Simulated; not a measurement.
**A Fermi-surface study of Sn₂Ir in space group Fm-3m**

```yaml
crystal:
  lattice:
    - [0.00000, 3.16900, 3.16900]
    - [3.16900, 0.00000, 3.16900]
    - [3.16900, 3.16900, 0.00000]
  atoms:
    - { symbol: Sn, position: [0.25000, 0.25000, 0.25000] }
    - { symbol: Sn, position: [0.75000, 0.75000, 0.75000] }
    - { symbol: Ir, position: [0.00000, 0.00000, 0.00000] }
```

Level of theory: DFT PBE, spin-orbit coupling, plane waves, PAW; levels and slopes on a dense k mesh at the converged density. Non-magnetic. With an inversion centre and no moment every band is doubly degenerate; a pair is shown and named once. Mesh 28×28×28, interpolated with the band slopes. Unrelaxed database geometry (residual pressure 6 GPa).

## 1. The sheets

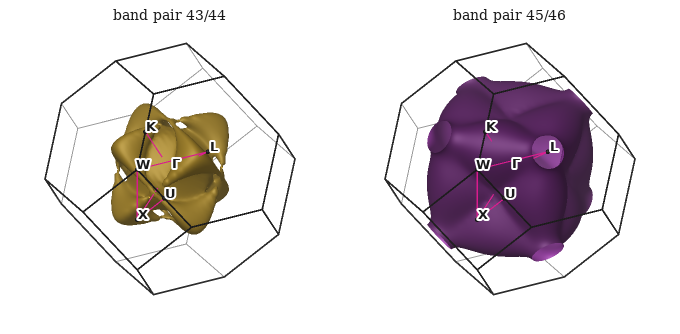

Fermi surface of this crystal. Each panel holds one band. The brighter face of a sheet looks towards empty states.

Q: What does each sheet look like, and where are the electron and hole pockets?

A: Two doubly degenerate bands cross the Fermi level; this is a three-dimensional metal.

Band pair 43/44: one hole pocket centred at Γ (10 % of the zone).
Band pair 45/46: a multiply connected open sheet, with filled and empty regions both running through the repeated zones in all directions (the band is filled at X and W and empty at Γ and L).

## 2. Quantum oscillations

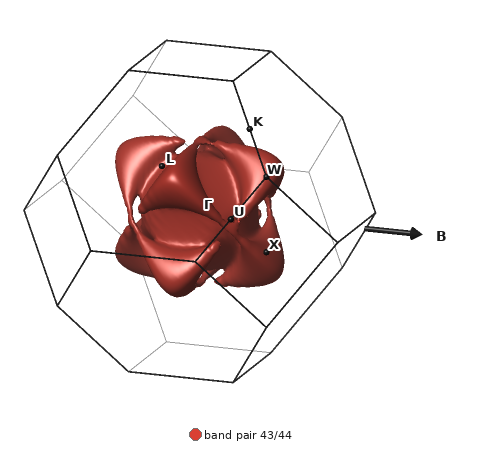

A band of this crystal with a closed pocket at the Fermi level (other bands may have more); the arrow B points along ⟨110⟩. One band is drawn. The brighter face of a sheet looks towards empty states. Conventional cell: a = 6.34 Å, b = 6.34 Å, c = 6.34 Å, α = 90.00°, β = 90.00°, γ = 90.00°.

Q: Estimate the largest cross-section normal to ⟨110⟩, and the quantum-oscillation frequency for a field along ⟨110⟩, of the pocket of band pair 43/44 at Γ.

A: The hole pocket of band pair 43/44 at Γ: about 0.77 Å⁻², so F = ħA/2πe ≈ 8.0 kT; it holds 0.20 holes per cell.

## 3. Speeds

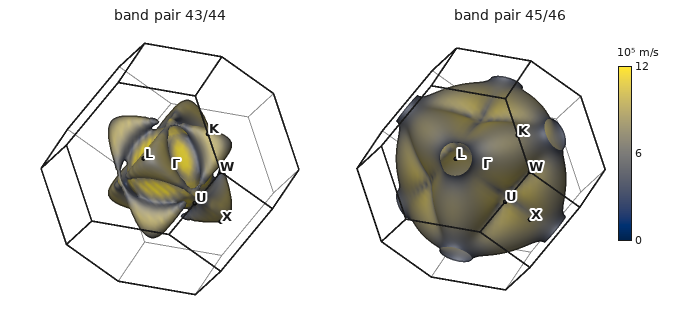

Fermi surface of this crystal, coloured by the Fermi speed.

Q: Give the range and mean of the Fermi speed for each band.

A: Band pair 43/44: 4.0 to 12 × 10⁵ m/s over most of the sheet, 6.8 × 10⁵ m/s on average over states. Band pair 45/46: 4.2 to 9.3 × 10⁵ m/s over most of the sheet, 7.0 × 10⁵ m/s on average over states.

Q: Which of these bands adds most to the density of states at the Fermi level?

A: Band pair 45/46, with 0.81 of 1.4 states/eV per cell.

## 4. Cuts and bands

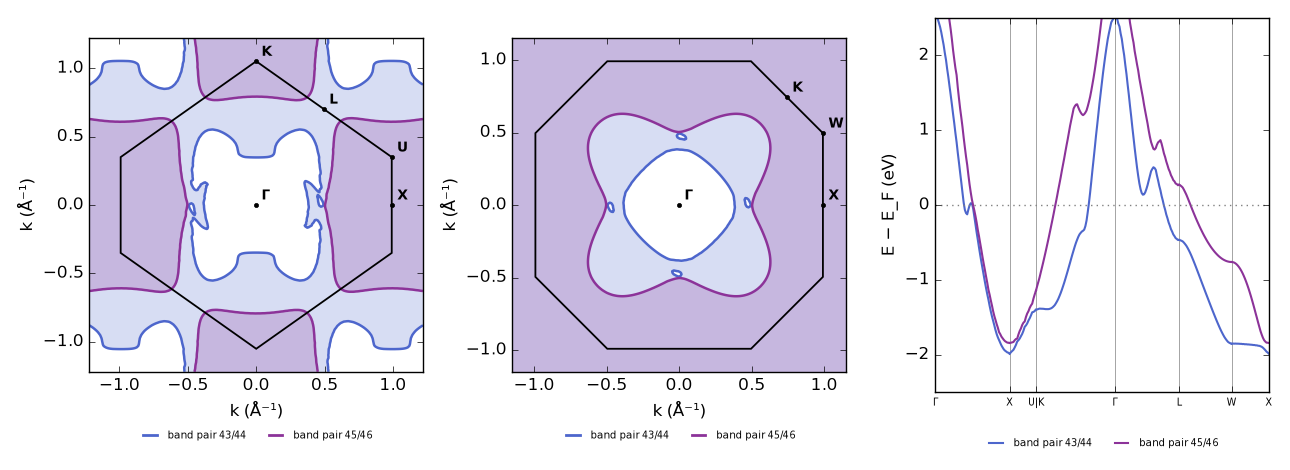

This crystal: cuts through the Fermi surface in the plane through Γ, X and L and the plane through Γ, X and W, filled states shaded, and the bands that cross the Fermi level.

Q: For each band, read its level at the labelled points (eV from the Fermi level).

A:
```csv
band,Γ,X,L,W
band pair 43/44,above,−1.99,−0.47,−1.85
band pair 45/46,above,−1.84,+0.27,−0.76
```

Negative values are filled states; "above" and "below" lie outside the plotted window.

Necks and pockets thinner than about two mesh steps aren't resolved, so separate pockets may in truth be joined.

Cost: 11 min on 1 thread of Arm Neoverse V1, with other jobs on the host, peak memory 1.9 GiB.
